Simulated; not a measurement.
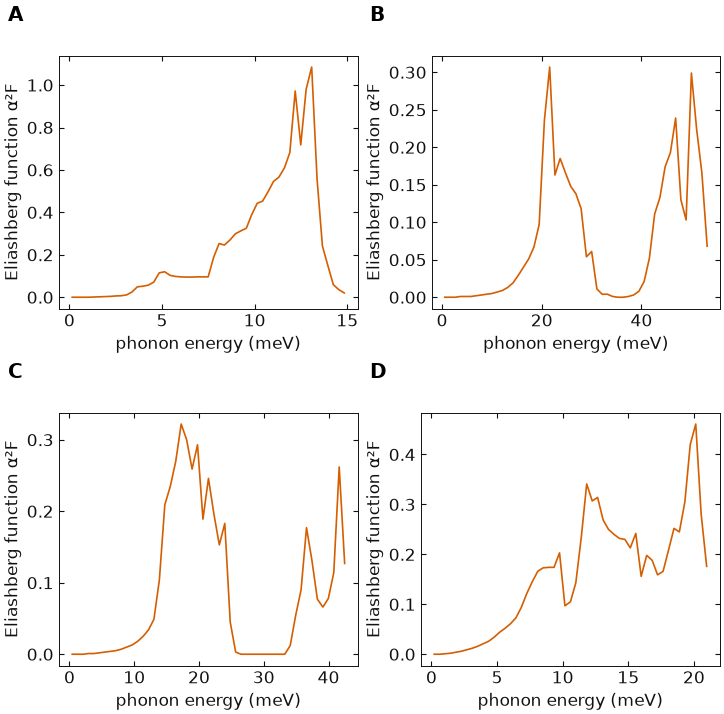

Each panel shows the Eliashberg function α²F against phonon energy for one of these solids: AlRu, Pm-3m (No. 221), 13.5 Å³/atom; MoP, P-6m2 (No. 187), 14.5 Å³/atom; Sn₂Ir, Fm-3m (No. 225), 22.2 Å³/atom; SnSb, Fm-3m (No. 225), 29.7 Å³/atom.

Calculation: plane-wave density functional theory, PAW datasets, Methfessel-Paxton smearing 0.2 eV: Eliashberg function alpha2F from a displaced supercell, averaged over each step of the axis. Level: PBE, no spin polarisation.

Which panel belongs to which solid?

A is SnSb (Eliashberg function α²F from 0.000 to 1.085); B is MoP (Eliashberg function α²F from 0.000 to 0.307); C is AlRu (Eliashberg function α²F from 0.000 to 0.322); D is Sn₂Ir (Eliashberg function α²F from 0.000 to 0.461).

For AlRu, limits of the calculation: not converged in the fine mesh; small supercell, couplings not converged in it.

For MoP, limits of the calculation: not converged in the fine mesh; small supercell, couplings not converged in it.

For Sn₂Ir, limits of the calculation: no spin-orbit coupling, which matters for these elements; not converged in the fine mesh; small supercell, couplings not converged in it.

For SnSb, limits of the calculation: no spin-orbit coupling, which matters for these elements; not converged in the fine mesh; small supercell, couplings not converged in it.

Time and hardware: 4 timed runs behind this (PBE phonon) took 52 s to 4.6 min of wall time each, on 8 threads of Intel Xeon Platinum 8488C (Sapphire Rapids) or Intel Xeon at 2.5 GHz (Skylake/Cascade Lake). Launch command: `dft run input.yaml --threads 8 --pin off --max-ram 15360MiB --backend cpu --events-out ev --progress --plain --runs-dir out`. The hosts were shared, so the times are rough. The program was a development build.
